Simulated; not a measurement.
Given this structure:

```xyz
12
Lattice="3.9302 0.0000 0.0000 -1.9651 3.4037 0.0000 0.0000 0.0000 21.2518" Properties=species:S:1:pos:R:3 pbc="T T T"
Ga    0.0000    0.0000   11.6080
Ga    1.9651    1.1346   18.0252
Ga    0.0000    2.2691    5.1907
Ga    0.0000    0.0000    2.0771
Ga    1.9651    1.1346    8.4944
Ga    0.0000    2.2691   14.9116
P     0.0000    0.0000    4.4360
P     1.9651    1.1346   10.8533
P     0.0000    2.2691   17.2705
As    0.0000    0.0000   14.0602
As    1.9651    1.1346    1.2257
As    0.0000    2.2691    7.6430
```

Say what kind of structure these coordinates give.

The stoichiometry is Ga₂AsP. It is primitive hexagonal, space group P3m1 (No. 156). The cell comprises 3 formula units: 6 Ga, 3 As, 3 P. Around each P lie four Ga in a tetrahedral arrangement at 2.36 to 2.39 Å. As takes three kinds of site: 1a with four Ga in a tetrahedral arrangement at 2.42 to 2.45 Å; 1c with three Ga in a trigonal pyramidal arrangement at 2.42 Å; 1b with four Ga in a tetrahedral arrangement at 2.42 to 2.45 Å. Taking every contact within bonding distance, one finds Ga 3 to 4 (mean 3.8). The contacts within bonding distance build Ga2AsP layers parallel to (001).

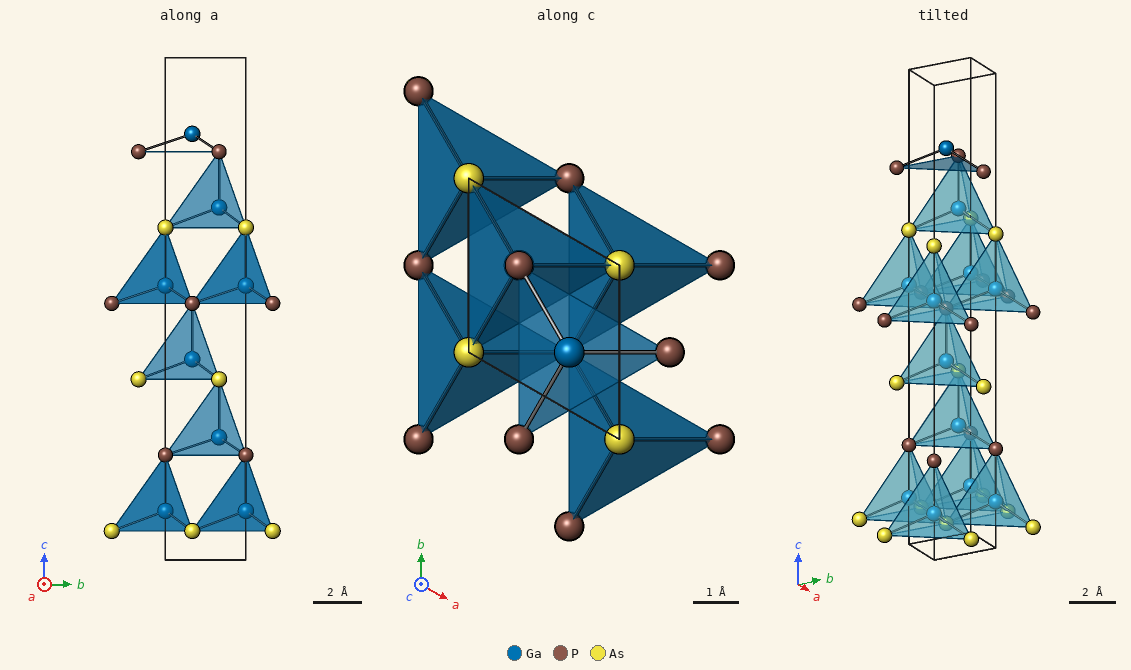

Polyhedral drawing of the structure, looking along the a axis, along the c axis and slightly off an axis. Lines trace the edges of the conventional unit cell. Some neighbours outside the box are added.

It derives from a structure listed in the Materials Project. The crystal was then opened or pressed together across a cut. It was the input of a calculation with the program.

At this level of theory the run's own cell isn't at rest (forces up to 0.8 eV/Å), so its distances can differ from those at equilibrium, the more so the softer the solid.

Timing: the r2SCAN single point behind this (12 atoms in its input) took 16 s of wall time on 2 threads of AMD EPYC 9R45 (Zen 5), with a peak memory of 1.3 GiB. The command was `dft run input.yaml --threads 2 --pin off --max-ram 5120MiB --backend cpu --events-out ev --progress --plain --runs-dir out`. The host was shared, so the time is rough. The program was a development build.
